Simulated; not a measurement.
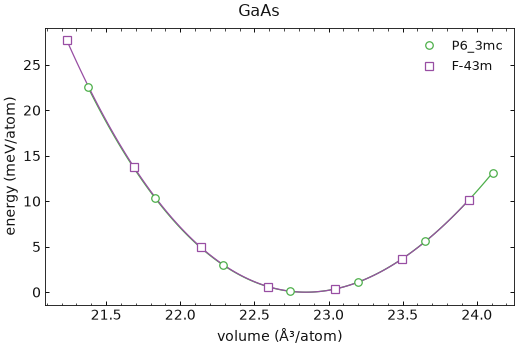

How it was computed, with an electronic-structure code: plane-wave DFT, no spin polarisation; energies at scaled volumes of the given cell, shape and fractions fixed, counted from the fit's minimum, third-order Birch-Murnaghan fit. Level: PBE with D3(BJ).

| setting | value |
| --- | --- |
| occupations | Fermi–Dirac |
| smearing width | 0.05 eV |
| potentials | built-in PAW |
| wave cutoff | 420 eV |
| density cutoff | 1680 eV |

**Figure.** Energy against volume, with one curve for each structure, for GaAs. Each energy curve has its own zero, so the curves don't rank the structures.

Settings that differ: P6_3mc: k mesh 8×8×4; F-43m: k mesh 8×8×8.

The fitted equilibrium volumes, smallest first, are P6_3mc 22.846, F-43m 22.849 Å³/atom. The fitted bulk moduli, smallest first, are P6_3mc 67.2, F-43m 67.5 GPa.

Note: the atomic fractions, and in a volume scan the shape, are frozen while scaling, which makes layered, chain and framework solids too stiff.

Run times: of two timed runs behind this (PBE+D3(BJ) equation of state; inputs of 2 to 4 atoms), the shorter took 9.1 s of wall time and the longer 31 s, on 2 threads of Arm Neoverse V1. The hosts were shared, so the times are rough. The program was a development build.
